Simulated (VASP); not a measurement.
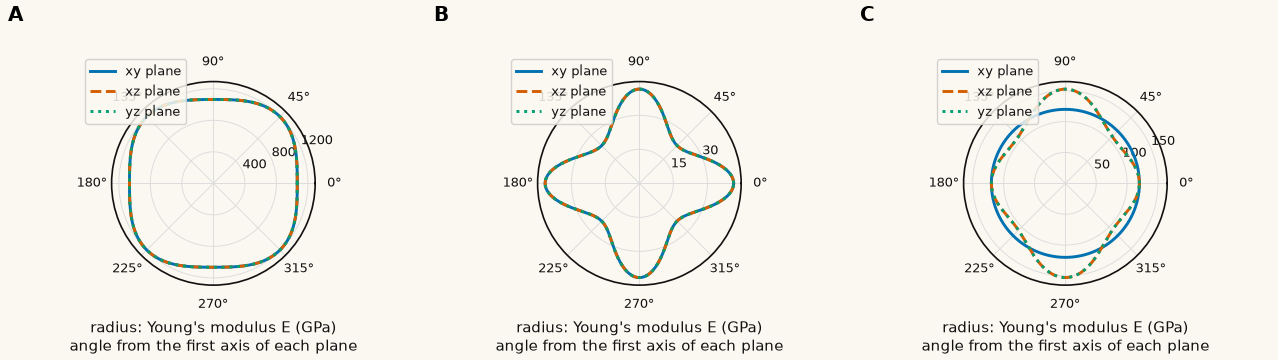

Each panel shows the Young's modulus as a function of direction in the xy, xz and yz planes for one of these solids: C, Fd-3m (No. 227), 5.5 Å³/atom; NaI, Fm-3m (No. 225), 30.7 Å³/atom; ZnO, P6_3mc (No. 186), 11.4 Å³/atom.

Computed with VASP 6.6.1: plane-wave DFT, no spin polarisation; elastic constants in Voigt order on the axes of the given cell. Level: LDA.

Q: Match the panels to the solids.

A: A is C (E along x, y, z: 1070, 1070, 1070 GPa); B is NaI (E along x, y, z: 41.6, 41.6, 41.6 GPa); C is ZnO (E along x, y, z: 120, 120, 153 GPa).

Timing: 3 timed runs behind this (LDA elastic-constant) took 71 s to 11 min of wall time each, on one MPI rank of AMD EPYC 9R45 (Zen 5) or Intel Xeon 6975P-C (Granite Rapids). Shared hosts.
